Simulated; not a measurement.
## Band-structure calculation, with input and output: MgTe

The run: band-structure calculation of MgTe (4 atoms in the cell). Method and program: DFT, r2SCAN, plane waves, PAW, no spin polarisation.

The structure derives from a Materials Project entry. The geometry comes from this level: r2SCAN (a point of a series of strains). It belongs to a series of runs on one base structure; here: biaxial_xy strain -4.8%.

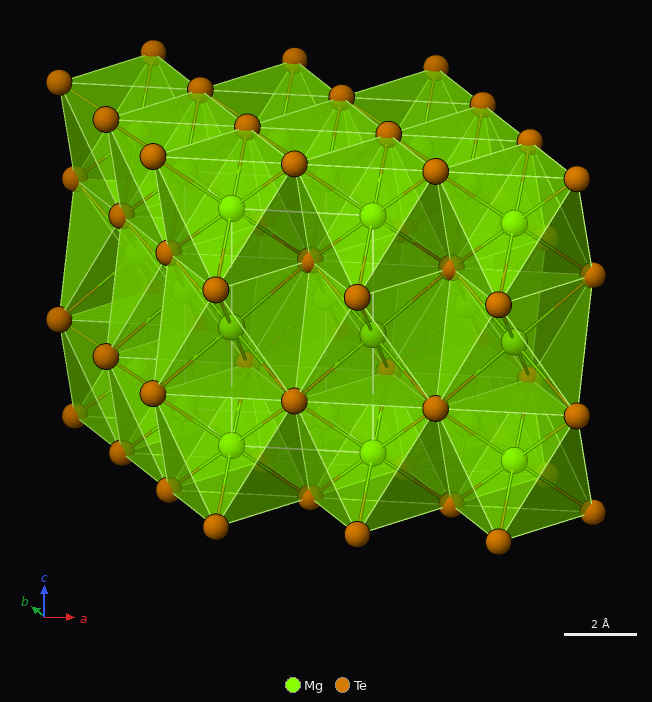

**Figure 1.** The input geometry (polyhedral view of the cell of the calculation, repeated 2 × 2 × 1, seen slightly off an axis; polyhedra are completed across the faces of the cell).

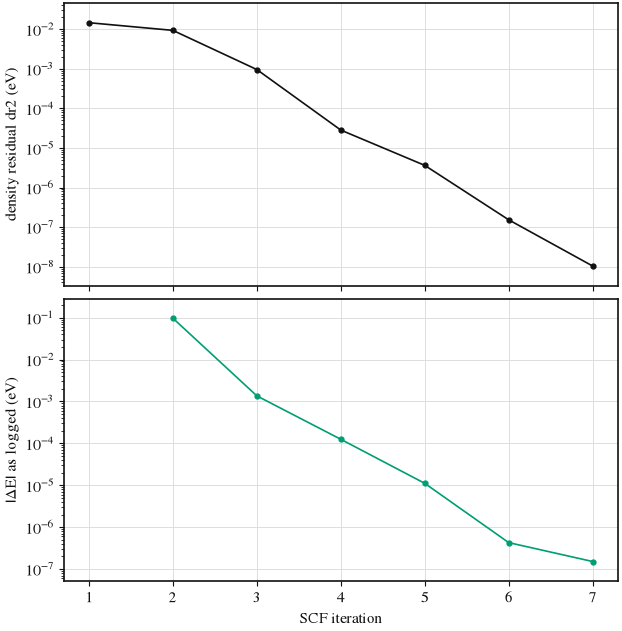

**Figure 2.** Convergence of the self-consistent field: density residual dr2 and size of the energy change against the SCF iteration. The residual falls at every step.

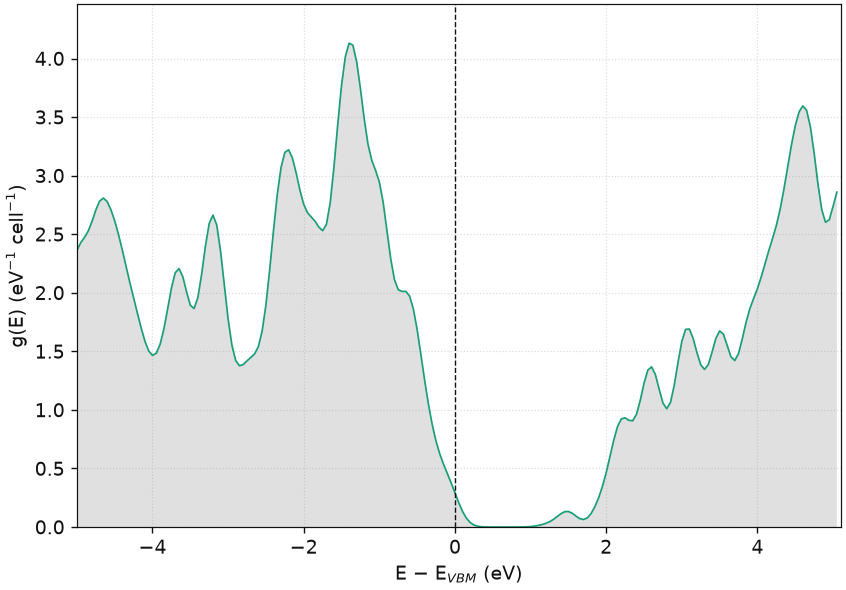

**Figure 3.** Density of states (the curve is built from the levels of the k mesh with Gaussians 0.3 eV wide, which also blur the band edges), with energies from the valence-band top. There is a gap of 1.24 eV on the k-point mesh. Small ripples come from the finite k-point mesh.

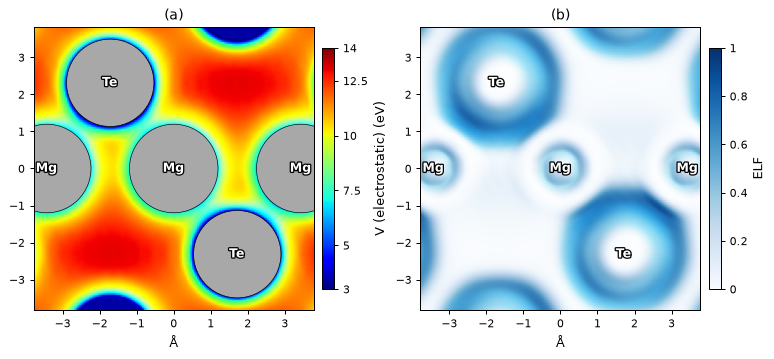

**Figure 4.** (a) electrostatic potential energy of an electron; (b) ELF on the (110) plane of the conventional cell. Grey discs, where drawn, cover atomic cores. Mg–Te (2.88 Å): the ELF is about 0.80 at the midpoint. Outside the cores the potential energy rises away from the atoms and is highest about 2.3 Å from the nearest atoms; outside the discs it spans about 10 eV, and its zero is arbitrary. In a PAW calculation such maps are meaningful between the atoms, not at the nuclei.

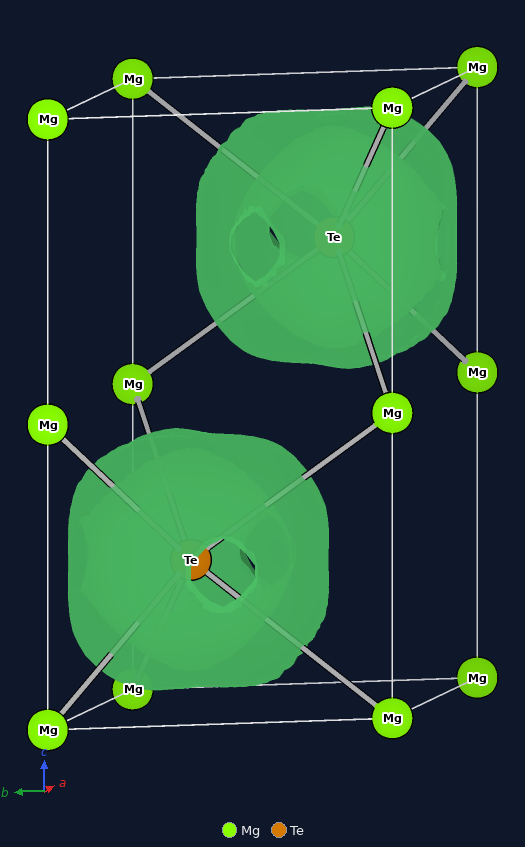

**Figure 5.** Isosurface of the electron localisation function at 0.65 (green), seen at an oblique angle. Only the valence region is drawn (cores and ρ < 0.01 e/Å³ removed). Sticks mark near contacts. The outline is the cell set on symmetry axes. Profiles from the grid: Mg–Te (2.88 Å): the ELF is about 0.80 at the midpoint.

These pictures come from the run below.

### The input
```yaml
crystal:
  lattice:
    - [4.0081905209, 0.0, 0.0]
    - [-2.0040952605, 3.4711948143, 0.0]
    - [0.0, 0.0, 6.8609101817]
  atoms:
    - { symbol: Mg, position: [0.0, 0.0, 0.5] }
    - { symbol: Mg, position: [0.0, 0.0, 0.0] }
    - { symbol: Te, position: [0.3333333333, 0.6666666667, 0.25] }
    - { symbol: Te, position: [0.6666666667, 0.3333333333, 0.75] }
kpoints:
  mp_grid: { grid: [12, 12, 4] }
  band_path:
    path:
      - [0.0, 0.0, 0.0]
      - [0.5, 0.0, 0.0]
      - [0.3333333333, 0.3333333333, 0.0]
      - [0.0, 0.0, 0.5]
      - [0.5, 0.0, 0.5]
      - [0.3333333333, 0.3333333333, 0.5]
      - [-0.065104, 0.0, 0.0]
    npoints: 1
hamiltonian:
  xc: r2scan
scf:
  occupations: { method: fixed }
  n_extra_bands: 5
output:
  forces: true
  stress: true
  eigenvalues: true
  write_density: true
  write_potential: true
  elf: true
  volumetric_format: npy
```

Command:
```bash
dft run input.yaml --threads 4 --pin off --max-ram 4608MiB --backend cpu --events-out ev --progress --plain --runs-dir out
```

### The program's output
```
scf.n_extra_bands = 5 over 26 filled bands (N_el = 52.0): the run solves 31 bands
Engine: dft, aarch64-unknown-linux-gnu
Pseudopotentials: kind: paw
Pseudopotential: Mg, paw, valence charge 10, recommended cutoff 500 eV (meta_gga), Mg.paw
Pseudopotential: Te, paw, valence charge 16, recommended cutoff 500 eV (meta_gga), Te.paw
Functional definition: r2SCAN
  parameter k0 = 0.174
  parameter k1 = 0.065
  parameter a1 = 4.9479
  exchange = r2scan_x(k0 = k0, k1 = k1, a1 = a1)
  correlation = r2scan_c
Crystal: 4 atoms, lattice volume = 95.457 Å³
Basis set: ecut = 500 eV, 2455 PW (Γ), exchange–correlation on 120×120×216 points (64 copies of the dense FFT grid, shifted against one another)
Bands: 31, of which v1, the nominal top of the filled ones, is band 26 counted from 1 (25 counted from 0)
Symmetry: 24 space group operations
Space group: P63/mmc (ITA 194), of the structure as read, at distance tolerance 4.6e-5 Å
k-points: 57 of 576
Non-local potential: Mg, projectors of the file, l = 0: 3, l = 1: 2, l = 2: 1
Non-local potential: Te, projectors of the file, l = 0: 2, l = 1: 2, l = 2: 2, l = 3: 2
PAW form: soft (Blöchl's): semilocal exchange-correlation on the pseudo side does not see the compensation charge
PAW frozen core: Mg, regenerated for the run's functional (the file was generated under x = pbe(κ = 0.804, μ = 0.2195149727645171), c = pbe(β = 0.06672455060314922))
PAW frozen core: Te, regenerated for the run's functional (the file was generated under x = pbe(κ = 0.804, μ = 0.2195149727645171), c = pbe(β = 0.06672455060314922))
PAW one-centre angular grid: Mg, 302 points (default); XC on 224 Gauss nodes
PAW one-centre angular grid: Te, 590 points (default); XC on 160 Gauss nodes
Initial density: superposition of atomic densities (neutral atoms: chi_scale 0, normalization atom), corrected by the library's trained network
Initial wavefunctions: pseudopotential atomic-orbital guess
Functional: x = r2scan, c = r2scan; τ floored in thin density (d = 2e-4 eV/Å³)
SCF iter   1: F=—  HF=-17846.166945 eV  |F-HF|=—  |Δ(HF+E_count)|=         —  Δρ=5.63e-3  dr2=1.46e-2  dr2_τ=4.98e-3  ethr=1.77e-3  ⟨swp⟩=4.9  Hψ=6593  notcnv=0  defer=165
preconditioner: auto → Resta (q_TF=auto, 2.466 Å⁻¹)  ε∞=3.5  [insulator: Δε(μ)=1.165 eV  Ē_g=9.526 eV  n_scr=22 (ndim 8)  ℏωp=15.2 eV  f_vac=0.000  ε∞_Penn≈3.5]
SCF iter   2: F=—  HF=-17846.264264 eV  |F-HF|=—  |Δ(HF+E_count)|=   9.73e-2  Δρ=2.97e-3  dr2=9.34e-3  dr2_τ=9.76e-5  ethr=2.81e-5  ⟨swp⟩=3.1  Hψ=3943  notcnv=0  defer=169
SCF iter   3: F=—  HF=-17846.265626 eV  |F-HF|=—  |Δ(HF+E_count)|=   1.36e-3  Δρ=8.92e-4  dr2=9.57e-4  dr2_τ=2.65e-5  ethr=1.80e-5  ⟨swp⟩=2.2  Hψ=2291  notcnv=0  defer=169
SCF iter   4: F=—  HF=-17846.265752 eV  |F-HF|=—  |Δ(HF+E_count)|=   1.25e-4  Δρ=1.80e-4  dr2=2.83e-5  dr2_τ=6.29e-7  ethr=1.84e-6  ⟨swp⟩=2.6  Hψ=2844  notcnv=0  defer=169
SCF iter   5: F=—  HF=-17846.265763 eV  |F-HF|=—  |Δ(HF+E_count)|=   1.11e-5  Δρ=5.00e-5  dr2=3.63e-6  dr2_τ=4.36e-8  ethr=5.45e-8  ⟨swp⟩=2.6  Hψ=3052  notcnv=0  defer=93
SCF iter   6: F=—  HF=-17846.265762 eV  |F-HF|=—  |Δ(HF+E_count)|=   4.27e-7  Δρ=1.27e-5  dr2=1.53e-7  dr2_τ=2.03e-9  ethr=6.97e-9  ⟨swp⟩=2.0  Hψ=2736  notcnv=0  defer=100
SCF iter   7: F=-17846.265762 eV  HF=-17846.265762 eV  |F-HF|=8.56e-9  |Δ(HF+E_count)|=   1.51e-7  Δρ=2.85e-6  dr2=1.04e-8  dr2_τ=1.20e-10  ethr=1.92e-10  ⟨swp⟩=15.6  Hψ=15169  notcnv=0
SCF 1 converged in 7 iterations: F = -17846.265762 eV  dr2 = 1.04e-8
  greatest PAW one-centre occupation: 1.000 electrons in one spin orbital (limit 2), on the Mg atom at site 1 (counted from 0), in its partial waves of l = 0
NSCF: frozen V_eff on 7 k-points
SCF converged after 7 iterations
Free energy (F): -17846.265762 eV
Harris-Foulkes:  -17846.265762 eV  (|F-HF|=8.56e-9)
Internal energy: -17846.265762 eV  (E = F + TS)
E sigma→0 (E₀):  -17846.265762 eV
Fermi energy:    8.923223 eV
--- Per-component energies (eV) ---
  E_band       = -1193.029867
  E_kinetic    = 518.228878
  E_local      = -5354.099760  (includes V_loc(G=0)·N_el)
  E_nonlocal   = -428.060475
  E_hartree    = 2616.364854
  E_xc         = -288.445592
  E_vxc        = -306.680738  (∫ρ·V_xc dr)
  E_paw        = -9967.548190  (= ΣΔE_a)
  E_vpaw       = -873.639151  (= ΣTr[D̂ρ^β])
  E_aug_tail   = -0.000079  (compensation charges beyond the density's cutoff)
  E_vtau       = 18.488158  (kinetic-family band-sum trace: ∫τ·v_τ [+ j·A + Jᵃ·Aᵃ] dr)
  E_ewald      = -4943.222692
  E_core_change = 0.517295  (= ΣΔE_core)
  E_smearing   = -0.000000  (= −TS)
  E_closure    = 0.000000  (closes the sum)
  Σ components = -17846.265762   (vs F -17846.265762, Δ=0.00e0)
--- Forces (eV/Å), atoms counted from 1 ---
  atom   1  Mg     0.00000000     0.00000000     0.00000000
  atom   2  Mg     0.00000000    -0.00000000     0.00000000
  atom   3  Te     0.00000000     0.00000000     0.00000000
  atom   4  Te    -0.00000000    -0.00000000    -0.00000000
  max |Σ_I F_I| component: 5.78e-19 eV/Å
--- Stress (GPa, compression-positive) ---
        7.301663      -0.000000      -0.000000
       -0.000000       7.301663       0.000000
       -0.000000       0.000000       3.336398
  P = ⅓ Tr σ = 5.9799 GPa (59.799 kbar)
--- Band table (eV; the first three rows and the last of 57) ---
  k-point 0: bands = ["-70.1138", "-70.1135", "-35.2176", "-35.2176", "-35.2169", "-35.2169", "-35.2110", "-35.2035", "-27.8113", "-27.8113", "-27.8085", "-27.8085", "-27.8034", "-27.8018", "-27.7876", "-27.7876", "-27.7874", "-27.7874", "-3.6206", "-2.3194", "3.1962", "8.4014", "8.4014", "8.4612", "8.9232", "8.9232", "12.3729", "12.9522", "14.0198", "15.0607", "15.0607"]
  k-point 1: bands = ["-70.1137", "-70.1135", "-35.2175", "-35.2175", "-35.2170", "-35.2170", "-35.2099", "-35.2046", "-27.8109", "-27.8109", "-27.8089", "-27.8089", "-27.8031", "-27.8020", "-27.7876", "-27.7876", "-27.7874", "-27.7874", "-3.4758", "-2.5775", "3.8061", "7.2453", "8.4778", "8.4778", "8.8482", "8.8482", "12.9974", "13.0234", "14.7496", "14.7564", "14.7564"]
  k-point 2: bands = ["-70.1136", "-70.1136", "-35.2173", "-35.2173", "-35.2173", "-35.2173", "-35.2072", "-35.2072", "-27.8099", "-27.8099", "-27.8099", "-27.8099", "-27.8026", "-27.8026", "-27.7875", "-27.7875", "-27.7875", "-27.7875", "-3.0782", "-3.0782", "5.3290", "5.3290", "8.6635", "8.6635", "8.6635", "8.6635", "13.1447", "13.1447", "14.6909", "14.6909", "14.6909"]
  k-point 56: bands = ["-70.1136", "-70.1136", "-35.2184", "-35.2184", "-35.2182", "-35.2182", "-35.2071", "-35.2071", "-27.8112", "-27.8112", "-27.8111", "-27.8111", "-27.7994", "-27.7994", "-27.7848", "-27.7848", "-27.7844", "-27.7844", "-1.7485", "-1.7485", "4.5001", "4.5001", "4.7155", "4.7155", "7.7588", "7.7588", "12.5078", "12.5078", "12.7017", "12.7017", "16.7874"]
```

### File bands.tsv
```
# k_distance	band_0	band_1	band_2	band_3	band_4	band_5	band_6	band_7	band_8	band_9	band_10	band_11	band_12	band_13	band_14	band_15	band_16	band_17	band_18	band_19	band_20	band_21	band_22	band_23	band_24	band_25	band_26	band_27	band_28	band_29	band_30
# fermi_ev = 8.923223
# lock_threshold_ev = 1e-6
# [0, 0, 0] at k_distance = 0.000000
# [0.5, 0, 0] at k_distance = 0.905046
# [0.3333333333, 0.3333333333, 0] at k_distance = 1.427575
# [0, 0, 0.5] at k_distance = 2.568547
# [0.5, 0, 0.5] at k_distance = 3.473593
# [0.3333333333, 0.3333333333, 0.5] at k_distance = 3.996122
# [-0.065104, 0, 0] at k_distance = 5.232654
# levels_relative_to = fermi_ev
# free_energy_ev = -17846.265762
# largest_residual_norms_ev = 4.290e-4 3.996e-4 4.011e-4 4.873e-4 4.213e-4 6.123e-4 4.489e-4 4.935e-4 3.511e-4 5.383e-4 5.387e-4 5.342e-4 4.016e-4 6.113e-4 3.500e-4 3.879e-4 4.610e-4 4.454e-4 1.763e-3 2.484e-3 2.216e-3 2.061e-3 1.870e-3 2.416e-3 1.534e-3 1.364e-3 1.282e-3 1.053e-3 1.615e-3 1.630e-3 1.250e-3
0.000000	-79.037004	-79.036707	-44.140827	-44.140827	-44.140163	-44.140163	-44.134228	-44.126694	-36.734516	-36.734516	-36.731692	-36.731692	-36.726589	-36.725039	-36.710825	-36.710825	-36.710615	-36.710615	-12.543863	-11.242649	-5.727057	-0.521826	-0.521826	-0.462059	0.000000	0.000000	3.449649	4.028985	5.096605	6.137475	6.137475
0.905046	-79.036946	-79.036652	-44.142372	-44.141562	-44.141172	-44.140643	-44.134019	-44.126704	-36.736000	-36.734868	-36.733567	-36.732101	-36.723636	-36.723605	-36.710275	-36.710055	-36.705762	-36.705660	-11.041553	-10.664882	-5.234889	-4.282910	-3.505088	-2.307513	-2.040008	-0.737005	2.732430	2.873428	3.959058	4.958554	6.743946
1.427575	-79.036943	-79.036641	-44.141889	-44.141889	-44.141220	-44.141220	-44.133994	-44.126705	-36.736580	-36.734177	-36.734177	-36.732119	-36.722963	-36.722963	-36.708460	-36.707592	-36.707544	-36.707544	-10.685541	-10.685541	-5.095451	-3.392611	-3.367427	-3.367427	-2.686376	-2.686376	1.237700	6.373622	6.373622	7.223022	7.310594
2.568547	-79.036846	-79.036846	-44.140497	-44.140497	-44.140497	-44.140497	-44.130462	-44.130462	-36.733117	-36.733117	-36.733117	-36.733117	-36.725801	-36.725801	-36.710707	-36.710707	-36.710707	-36.710707	-12.001467	-12.001467	-3.594271	-3.594271	-0.259734	-0.259734	-0.259734	-0.259734	4.221451	4.221451	5.767630	5.767630	5.767630
3.473593	-79.036800	-79.036800	-44.141967	-44.141967	-44.140907	-44.140907	-44.130362	-44.130362	-36.735004	-36.735004	-36.733491	-36.733491	-36.723369	-36.723369	-36.710196	-36.710196	-36.705706	-36.705706	-10.846249	-10.846249	-5.246557	-5.246557	-1.962841	-1.962841	-1.493904	-1.493904	2.502645	2.502645	3.826925	3.826925	7.158672
3.996122	-79.036789	-79.036789	-44.141649	-44.141649	-44.141459	-44.141459	-44.130350	-44.130350	-36.734419	-36.734419	-36.734349	-36.734349	-36.722672	-36.722672	-36.708024	-36.708024	-36.707584	-36.707584	-10.671749	-10.671749	-4.423090	-4.423089	-4.207690	-4.207690	-1.164435	-1.164435	3.584617	3.584617	3.778501	3.778501	7.864208
5.232654	-79.037002	-79.036700	-44.140893	-44.140843	-44.140221	-44.140183	-44.134219	-44.126696	-36.734533	-36.734530	-36.731817	-36.731709	-36.726465	-36.724947	-36.710799	-36.710623	-36.710616	-36.710411	-12.503277	-11.214967	-5.676620	-0.876762	-0.639914	-0.477071	-0.303311	0.002558	3.730060	4.318784	5.027080	6.211480	6.244104
```

### File v_z.tsv
```
# z_ang	v_es[eV]	v_tot[eV]
# format = dft-planar-average/11
# xc	r2scan
# density_cutoff_ev	2000
# datasets	Mg=:simpson_from_first_knot:soft:shift=0	Te=:simpson_from_first_knot:soft:shift=0
# lattice	4.008190521	0.000000000	0.000000000
# lattice	-2.004095260	3.471194814	0.000000000
# lattice	0.000000000	0.000000000	6.860910182
# sites	4
# site	12	0.000000000	0.000000000	3.430455091
# site	12	0.000000000	0.000000000	0.000000000
# site	52	-0.000000000	2.314129876	1.715227545
# site	52	2.004095260	1.157064938	5.145682636
0.000000	2.570147e0	-5.616711e0
0.127054	2.911060e0	-5.377417e0
0.254108	3.840000e0	-4.677844e0
0.381162	5.081847e0	-3.566418e0
0.508216	6.260210e0	-2.464809e0
0.635269	6.957353e0	-1.929797e0
0.762323	6.934672e0	-2.307958e0
0.889377	6.512817e0	-3.238220e0
1.016431	6.267661e0	-3.916367e0
1.143485	6.535315e0	-4.104464e0
1.270539	7.339860e0	-3.728020e0
1.397593	8.491231e0	-2.856588e0
1.524647	9.631181e0	-1.897618e0
1.651701	1.034379e1	-1.278903e0
1.778754	1.034379e1	-1.278903e0
1.905808	9.631181e0	-1.897618e0
2.032862	8.491231e0	-2.856588e0
2.159916	7.339860e0	-3.728020e0
2.286970	6.535315e0	-4.104464e0
2.414024	6.267661e0	-3.916367e0
2.541078	6.512817e0	-3.238220e0
2.668132	6.934672e0	-2.307958e0
2.795186	6.957353e0	-1.929797e0
2.922240	6.260210e0	-2.464809e0
3.049293	5.081847e0	-3.566418e0
3.176347	3.840000e0	-4.677844e0
3.303401	2.911060e0	-5.377417e0
3.430455	2.570147e0	-5.616711e0
3.557509	2.911060e0	-5.377417e0
3.684563	3.840000e0	-4.677844e0
3.811617	5.081847e0	-3.566418e0
3.938671	6.260210e0	-2.464809e0
4.065725	6.957353e0	-1.929797e0
4.192778	6.934672e0	-2.307958e0
4.319832	6.512817e0	-3.238220e0
4.446886	6.267661e0	-3.916367e0
4.573940	6.535315e0	-4.104464e0
4.700994	7.339860e0	-3.728020e0
4.828048	8.491231e0	-2.856588e0
4.955102	9.631181e0	-1.897618e0
5.082156	1.034379e1	-1.278903e0
5.209210	1.034379e1	-1.278903e0
5.336263	9.631181e0	-1.897618e0
5.463317	8.491231e0	-2.856588e0
5.590371	7.339860e0	-3.728020e0
5.717425	6.535315e0	-4.104464e0
5.844479	6.267661e0	-3.916367e0
5.971533	6.512817e0	-3.238220e0
6.098587	6.934672e0	-2.307958e0
6.225641	6.957353e0	-1.929797e0
6.352695	6.260210e0	-2.464809e0
6.479749	5.081847e0	-3.566418e0
6.606802	3.840000e0	-4.677844e0
6.733856	2.911060e0	-5.377417e0
```

### Key numbers

| quantity | value |
| --- | --- |
| outcome | converged |
| space group (tolerance 0.01 Å) | P6₃/mmc (194) |
| electrons treated | 52 |
| free energy | −17846.2658 eV |
| Fermi energy | 8.923 eV |
| gap on the k-point mesh | 1.24 eV |
| pressure | 5.98 GPa |
| largest force (length of the vector) | under 0.001 eV/Å |
| hardware | 4 threads of Arm Neoverse V1, 24 GiB of memory available, shared host |
| wall time | 8.5 s (CPU time 33 s) |
| peak memory | 0.67 GiB |

### Notes

Spin-orbit coupling is left out, which matters for Te.
